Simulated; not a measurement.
**Run report: NiO2, single-point calculation**

System: NiO2 (3 atoms in the cell).
Method: DFT, PBE, PAW with the program's default frozen-core files, scalar-relativistic, spin-polarised.

The structure derives from a Materials Project entry. Its volume is 1.10 times that of the source entry. It belongs to a series of runs on one base structure; here: volume scaled by 1.1, PAW files. Figures and captions count atoms from 1; the log counts them from 0 in places.

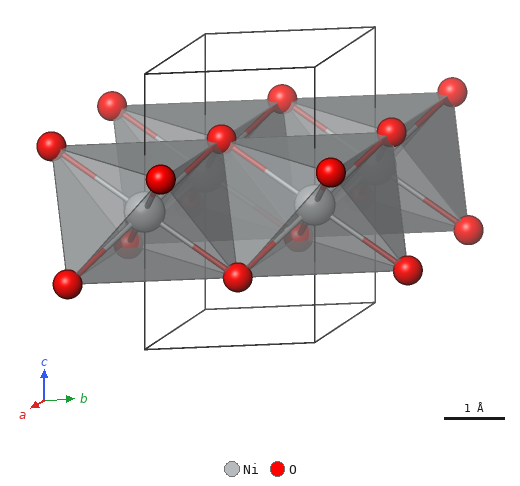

*The structure as given in the input (polyhedral view of the cell of the calculation, seen slightly off an axis; polyhedra are completed across the faces of the cell). An atom can appear more than once, as a periodic image.*

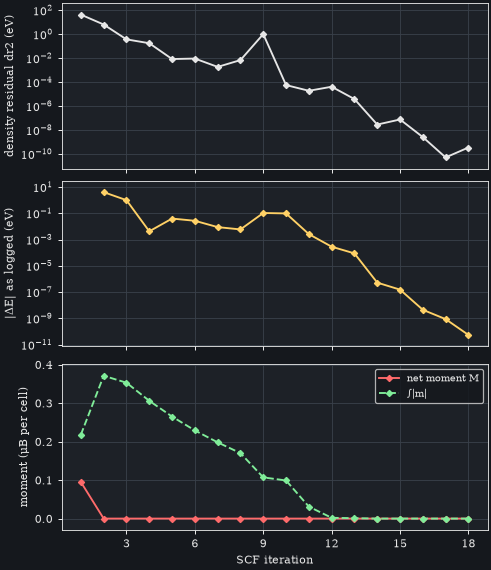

*Convergence of the self-consistent field: density residual dr2, size of the energy change and magnetic moment against the SCF iteration.*

The residual falls unevenly and jumps up by a factor of two or more 5 times on the way down. The net moment stays at 0.0 μB per cell, and ∫|m| falls to zero.

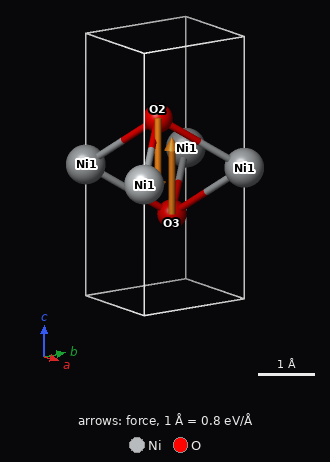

*Forces on the atoms as orange arrows (ball-and-stick view of the cell of the calculation, seen slightly off an axis; atoms are numbered from 1 in the order of the input).*

The largest act on O2, O3 (1.12 eV/Å). The geometry is not a stationary point of this energy.

The input and output of the run follow.

## The input
```yaml
crystal:
  lattice:
    - [2.8891268668, 0.0, 0.0]
    - [-1.4445634334, 2.5020572614, 0.0]
    - [0.0, 0.0, 4.7673513856]
  atoms:
    - { symbol: Ni, position: [0.0, 0.0, 0.5], spin: 1.5 }
    - { symbol: O, position: [0.6666666667, 0.3333333333, 0.706039] }
    - { symbol: O, position: [0.3333333333, 0.6666666667, 0.293961] }
magnetization:
  spin_polarized: true
kpoints:
  mp_grid: { grid: [9, 9, 5] }
scf:
  occupations: { method: fermi_dirac, width: 0.03 }
  lower_state_search: "off"
hamiltonian:
  xc: pbe
  pseudopotentials: { kind: paw }
output:
  forces: true
  stress: true
  eigenvalues: true
  populations: true
```

Launch command:
```bash
dft run input.yaml --threads 2 --pin off --max-ram 6144MiB --backend cpu --events-out ev --progress --plain --runs-dir out
```

## What the program printed
```
Engine: dft, aarch64-unknown-linux-gnu
Pseudopotentials: kind: paw
Pseudopotential: Ni, paw, valence charge 18, recommended cutoff 420 eV (normal), Ni.paw
Pseudopotential: O, paw, valence charge 6, recommended cutoff 420 eV (normal), O.paw
Functional definition: PBE
  parameter kappa = 0.804
  parameter beta = 0.06672455060314922
  exchange = pbe_x(kappa = kappa, mu = beta*pi^2/3)
  correlation = pbe_c(beta = beta)
Crystal: 3 atoms, lattice volume = 34.462 Å³
Basis set: ecut = 420 eV, 687 PW (Γ), exchange–correlation on 40×40×64 points (8 copies of the dense FFT grid, shifted against one another)
Bands: 20, of which v1, the nominal top of the filled ones, is band 15 counted from 1 (14 counted from 0)
Symmetry: 12 space group operations
Space group: P-3m1 (ITA 164), of the structure as read, at distance tolerance 3.3e-5 Å
Magnetic group: BNS 164.85 (UNI 1315), of the structure as read, at distance tolerance 3.3e-5 Å
k-points: 50 of 405
Non-local potential: Ni, projectors of the file, l = 0: 3, l = 1: 2, l = 2: 3, l = 3: 1
Non-local potential: O, projectors of the file, l = 0: 2, l = 1: 2, l = 2: 1
PAW form: soft (Blöchl's): semilocal exchange-correlation on the pseudo side does not see the compensation charge
PAW one-centre angular grid: Ni, 590 points (default); XC on 64 Gauss nodes
PAW one-centre angular grid: O, 110 points (default); XC on 64 Gauss nodes
Initial density: superposition of atomic densities (chi_scale 0.1, normalization cell, long waves kept (reshape's long-wave potential 0.22 eV rms))
Starting moments: Σ|m| = 1.5 μB on 1 of 3 sites
Initial wavefunctions: pseudopotential atomic-orbital guess
Functional: x = pbe(κ = 0.804, μ = 0.2195149727645171), c = pbe(β = 0.06672455060314922)
SCF iter   1: F=—  HF=-6976.540949 eV  |F-HF|=—  |Δ(HF+E_count)|=         —  Δρ=2.89e-1 (↑1.06e-1 ↓2.89e-1)  dr2=4.32e1  dr2_m=3.45e0  M=0.095 μB ∫|m|=0.218 μB  β_m=0.30  ethr=3.10e-3  ⟨swp⟩=5.4  Hψ=8696  notcnv=0
preconditioner: auto → none  [metal: Δε(μ)=0.034 eV  Ē_g=14.528 eV  σ=0.030 eV  W_gap=0.27  n_scr=10 (ndim 8)  ℏωp=29.7 eV  f_vac=0.173  D(μ)=1.66/eV (n_scr^D=22)  sad-step TF]
SCF iter   2: F=—  HF=-6972.527416 eV  |F-HF|=—  |Δ(HF+E_count)|=    4.01e0  Δρ=1.63e-1 (↑1.63e-1 ↓7.08e-2)  dr2=6.47e0  dr2_m=1.60e0  M=0.000 μB ∫|m|=0.371 μB  β_m=0.30  ethr=3.10e-3  ⟨swp⟩=4.0  Hψ=5750  notcnv=0  defer=3
SCF iter   3: F=—  HF=-6971.541800 eV  |F-HF|=—  |Δ(HF+E_count)|=   9.86e-1  Δρ=5.98e-2 (↑5.98e-2 ↓5.69e-2)  dr2=3.71e-1  dr2_m=8.05e-1  M=0.000 μB ∫|m|=0.353 μB  β_m=0.30  ethr=3.10e-3  ⟨swp⟩=3.0  Hψ=4840  notcnv=0  defer=58
SCF iter   4: F=—  HF=-6971.545991 eV  |F-HF|=—  |Δ(HF+E_count)|=   4.19e-3  Δρ=4.90e-2 (↑4.90e-2 ↓2.98e-2)  dr2=1.77e-1  dr2_m=4.46e-1  M=0.000 μB ∫|m|=0.306 μB  β_m=0.30  ethr=1.24e-3  ⟨swp⟩=2.9  Hψ=4345  notcnv=0  defer=58
SCF iter   5: F=—  HF=-6971.585205 eV  |F-HF|=—  |Δ(HF+E_count)|=   3.92e-2  Δρ=3.06e-2 (↑3.06e-2 ↓2.71e-2)  dr2=8.44e-3  dr2_m=2.54e-1  M=0.000 μB ∫|m|=0.265 μB  β_m=0.30  ethr=5.90e-4  ⟨swp⟩=2.0  Hψ=2413  notcnv=0  defer=57
SCF iter   6: F=—  HF=-6971.611755 eV  |F-HF|=—  |Δ(HF+E_count)|=   2.66e-2  Δρ=2.47e-2 (↑2.47e-2 ↓1.89e-2)  dr2=9.27e-3  dr2_m=1.49e-1  M=0.000 μB ∫|m|=0.229 μB  β_m=0.30  ethr=2.81e-5  ⟨swp⟩=2.0  Hψ=3434  notcnv=0  defer=56
SCF iter   7: F=—  HF=-6971.620534 eV  |F-HF|=—  |Δ(HF+E_count)|=   8.78e-3  Δρ=1.82e-2 (↑1.54e-2 ↓1.82e-2)  dr2=1.86e-3  dr2_m=8.90e-2  M=0.000 μB ∫|m|=0.198 μB  β_m=0.30  ethr=2.81e-5  ⟨swp⟩=2.0  Hψ=2802  notcnv=0  defer=56
Mixer restart at iter 7: flushing history
spin-set hold released at iteration 7 (site moments contracting): the magnetisation degrees of freedom join the quasi-Newton model from the next iteration; the mixer history was flushed
SCF iter   8: F=—  HF=-6971.626375 eV  |F-HF|=—  |Δ(HF+E_count)|=   5.84e-3  Δρ=1.55e-2 (↑1.55e-2 ↓1.10e-2)  dr2=6.89e-3  dr2_m=5.51e-2  M=0.000 μB ∫|m|=0.170 μB  β_m=0.65  ethr=6.18e-6  ⟨swp⟩=2.1  Hψ=3375  notcnv=0  defer=55
SCF iter   9: F=—  HF=-6971.730151 eV  |F-HF|=—  |Δ(HF+E_count)|=   1.04e-1  Δρ=3.66e-2 (↑2.50e-2 ↓3.66e-2)  dr2=1.02e0  dr2_m=1.11e-2  M=0.000 μB ∫|m|=0.107 μB  β_m=0.27  ethr=6.18e-6  ⟨swp⟩=3.1  Hψ=5276  notcnv=0  defer=63  recentre
SCF iter  10: F=—  HF=-6971.633688 eV  |F-HF|=—  |Δ(HF+E_count)|=   9.65e-2  Δρ=5.66e-3 (↑5.66e-3 ↓5.29e-3)  dr2=5.64e-5  dr2_m=9.47e-3  M=0.000 μB ∫|m|=0.099 μB  β_m=0.57  ethr=6.18e-6  ⟨swp⟩=3.1  Hψ=5476  notcnv=0  defer=54
SCF iter  11: F=—  HF=-6971.636260 eV  |F-HF|=—  |Δ(HF+E_count)|=   2.57e-3  Δρ=1.05e-3 (↑9.19e-4 ↓1.05e-3)  dr2=1.88e-5  dr2_m=2.99e-4  M=0.000 μB ∫|m|=0.031 μB  β_m=0.74  ethr=1.88e-7  ⟨swp⟩=2.9  Hψ=4358  notcnv=0  defer=47
SCF iter  12: F=—  HF=-6971.636544 eV  |F-HF|=—  |Δ(HF+E_count)|=   2.83e-4  Δρ=2.58e-4 (↑2.58e-4 ↓1.51e-4)  dr2=4.10e-5  dr2_m=2.68e-6  M=-0.000 μB ∫|m|=0.002 μB  β_m=0.66  ethr=6.26e-8  ⟨swp⟩=2.5  Hψ=3975  notcnv=0  defer=47
SCF iter  13: F=—  HF=-6971.636631 eV  |F-HF|=—  |Δ(HF+E_count)|=   8.77e-5  Δρ=9.23e-5 (↑8.32e-5 ↓9.23e-5)  dr2=3.83e-6  dr2_m=1.06e-6  M=-0.000 μB ∫|m|=0.001 μB  β_m=0.74  ethr=6.26e-8  ⟨swp⟩=2.0  Hψ=3069  notcnv=0  defer=47
SCF iter  14: F=—  HF=-6971.636632 eV  |F-HF|=—  |Δ(HF+E_count)|=   5.23e-7  Δρ=2.46e-5 (↑2.46e-5 ↓2.17e-5)  dr2=2.83e-8  dr2_m=1.59e-7  M=-0.000 μB ∫|m|=0.000 μB  β_m=0.87  ethr=3.33e-10  ⟨swp⟩=6.0  Hψ=10206  notcnv=0
iter 15 did not close the SCF: its close was put off for a magnetic moment that had not settled (scf_convergence_deferred on its scf_iter line)
SCF iter  15: F=-6971.636632 eV  HF=-6971.636632 eV  |F-HF|=7.52e-8  |Δ(HF+E_count)|=   1.53e-7  Δρ=1.03e-5 (↑1.03e-5 ↓9.39e-6)  dr2=7.55e-8  dr2_m=4.93e-9  M=-0.000 μB ∫|m|=0.000 μB  β_m=0.93  ethr=9.43e-11  ⟨swp⟩=4.5  Hψ=7657  notcnv=0
iter 16 did not close the SCF: its close was put off for a magnetic moment that had not settled (scf_convergence_deferred on its scf_iter line)
SCF iter  16: F=-6971.636632 eV  HF=-6971.636632 eV  |F-HF|=2.19e-9  |Δ(HF+E_count)|=   4.47e-9  Δρ=1.69e-6 (↑1.69e-6 ↓1.64e-6)  dr2=2.54e-9  dr2_m=2.71e-10  M=-0.000 μB ∫|m|=0.000 μB  β_m=0.84  ethr=9.43e-11  ⟨swp⟩=2.6  Hψ=6764  notcnv=0
iter 17 did not close the SCF: its close was put off for a magnetic moment that had not settled (scf_convergence_deferred on its scf_iter line)
SCF iter  17: F=-6971.636632 eV  HF=-6971.636632 eV  |F-HF|=2.27e-11  |Δ(HF+E_count)|=  8.72e-10  Δρ=4.17e-7 (↑4.02e-7 ↓4.17e-7)  dr2=5.09e-11  dr2_m=4.24e-11  M=0.000 μB ∫|m|=0.000 μB  β_m=0.92  ethr=8.45e-12  ⟨swp⟩=1.2  Hψ=5275  notcnv=0
SCF iter  18: F=-6971.636632 eV  HF=-6971.636632 eV  |F-HF|=3.44e-10  |Δ(HF+E_count)|=  5.46e-11  Δρ=6.04e-7 (↑5.41e-7 ↓6.04e-7)  dr2=3.43e-10  dr2_m=2.75e-12  M=0.000 μB ∫|m|=0.000 μB  ethr=1.00e-12  ⟨swp⟩=1.0  Hψ=5089  notcnv=0
WARN: the starting moments were not kept: the SCF closed with an absolute magnetisation of 1.0e-6 μB, where they sum to 1.5 μB in size (1 site). That is at most 0.1 of that sum. Measured as dr2_m measures the in/out step, that magnetisation stands 6.8e-13 eV from none, at or under the dr2_threshold of 1.0e-7 eV: it is no larger than a step whose dr2_m would equal this threshold. The system may hold no moment; this SCF shows only that its start led to no more than that. To try another start: raise the starting moments (crystal.atoms[].spin, magnetization.per_species, magnetization.initial_magnetization, or on a non-collinear deck that types none of these the spinor_matrix: blocks that start its atoms; where the total moment is fixed, keep their sum and leave initial_magnetization as it is; typed ones take the place of any that the run laid by itself, positive ones on a crystal's lanthanoids without a Hubbard term where scf.initial_density.shell_occupations: [] is typed) or, if the notice of its spin-set hold's release reads "site moments contracting" or "site moments show no strong build", lengthen the hold (scf.mixing.spin_hold: { on: { confirm: 4 } }). Each may lead to a state that holds a moment. A second SCF, from the converged charge density, with the starting moments and any scf.initial_density.shell_occupations laid on it anew, would have followed, and was not run: the deck does not ask for one (magnetization.retry_lost_moments is false, the default). To let it run, set magnetization.retry_lost_moments: true and run the deck again, where that key's refused combinations let it; where memory then withholds it, that run's warning says so.
SCF 1 converged in 18 iterations: F = -6971.636632 eV  dr2 = 3.43e-10
  greatest PAW one-centre occupation: 1.000 electrons in one spin orbital (limit 2), on the Ni atom at site 0 (counted from 0), in its partial waves of l = 0
SCF converged after 18 iterations
Magnetization: 0.0000 μB (15.0000 up, 15.0000 down)
Absolute magnetization: 0.0000 μB (∫|ρ↑−ρ↓|, with the PAW one-centre terms)
Spin contamination: 0.0000 ħ² per cell (⟨S²⟩ above its minimum at these occupations)
Per-site moments (μB) at R_I (Å): [(2.1697339473145842e-7, 0.7985031196509799), (4.79580031903201e-8, 0.7985031196509799), (4.795800315663401e-8, 0.7985031196509799)]
Free energy (F): -6971.636632 eV
Harris-Foulkes:  -6971.636632 eV  (|F-HF|=3.44e-10)
Internal energy: -6971.636632 eV  (E = F + TS)
E sigma→0 (E₀):  -6971.636632 eV
Fermi energy:    6.303842 eV
--- Per-component energies (eV) ---
  E_band       = -536.166673
  E_kinetic    = 618.538349
  E_local      = -6187.123271  (includes V_loc(G=0)·N_el)
  E_nonlocal   = 722.907715
  E_hartree    = 2590.183340
  E_xc         = -229.331827
  E_vxc        = -293.552707  (∫ρ·V_xc dr)
  E_paw        = -1934.858945  (= ΣΔE_a)
  E_vpaw       = -577.307106  (= ΣTr[D̂ρ^β])
  E_aug_tail   = 0.005111  (compensation charges beyond the density's cutoff)
  E_ewald      = -2551.957104
  E_smearing   = -0.000000  (= −TS)
  E_closure    = -0.000000  (closes the sum)
  Σ components = -6971.636632   (vs F -6971.636632, Δ=0.00e0)
--- Forces (eV/Å), atoms counted from 1 ---
  atom   1  Ni     0.00000000     0.00000000     0.00000000
  atom   2  O     -0.00000000    -0.00000000    -1.12258964
  atom   3  O     -0.00000000     0.00000000     1.12258964
  max |Σ_I F_I| component: 1.39e-17 eV/Å
--- Stress (GPa, compression-positive) ---
      -13.647874       0.000000       0.000000
        0.000000     -13.647874      -0.000000
        0.000000      -0.000000      -9.399278
  P = ⅓ Tr σ = -12.2317 GPa (-122.317 kbar)
--- Band table (eV; the first three rows and the last of 100) ---
  k-point 0 ↑: bands = ["-98.1033", "-58.5251", "-58.5251", "-58.2751", "-12.9729", "-10.9747", "0.7100", "1.0536", "1.0536", "4.0060", "4.0060", "4.9302", "4.9302", "5.2688", "5.4620", "7.8194", "7.8194", "12.8683", "16.5191", "19.9110"]
  k-point 1 ↑: bands = ["-98.1033", "-58.5251", "-58.5251", "-58.2751", "-12.9422", "-11.0249", "0.8840", "1.0566", "1.0566", "4.0053", "4.0053", "4.8326", "4.9197", "4.9197", "5.6149", "7.8313", "7.8313", "13.3028", "16.2949", "19.8568"]
  k-point 2 ↑: bands = ["-98.1033", "-58.5251", "-58.5251", "-58.2751", "-12.8893", "-11.1090", "1.0613", "1.0613", "1.2170", "4.0041", "4.0041", "4.2729", "4.9016", "4.9016", "5.6802", "7.8504", "7.8504", "14.3029", "15.5837", "19.8296"]
  k-point 49 ↓: bands = ["-98.1002", "-58.5481", "-58.5481", "-58.2700", "-11.2517", "-11.2517", "0.9087", "0.9087", "1.4012", "2.8244", "2.8244", "3.2703", "4.2897", "5.1056", "5.1056", "7.2833", "7.2833", "19.1414", "19.4126", "20.6560"]
--- Löwdin populations: 3 sites ---
  site symbol       q [e]    m [muB]
     0     Ni     16.7479     0.0000
     1      O      6.5686    -0.0000
     2      O      6.5686    -0.0000
  spilling = 0.003832 (of n_electrons = 30.000000)
```

## Key numbers

- outcome: converged
- space group (tolerance 0.01 Å): P-3m1 (164)
- electrons treated: 30
- free energy: −6971.6366 eV
- Fermi energy: 6.304 eV
- net moment of the cell: 0.00 μB
- integrated absolute moment: 0.00 μB
- pressure: −12.23 GPa
- largest force (length of the vector): 1.123 eV/Å
- hardware: 2 threads of Arm Neoverse V1, 24 GiB of memory available, shared host
- wall time: 4.9 s (CPU time 9.4 s)
- peak memory: 0.32 GiB

The program warns: some starting moments were not kept. The cell is under a tension of 12.2 GPa at this level, so it is not at its equilibrium volume.
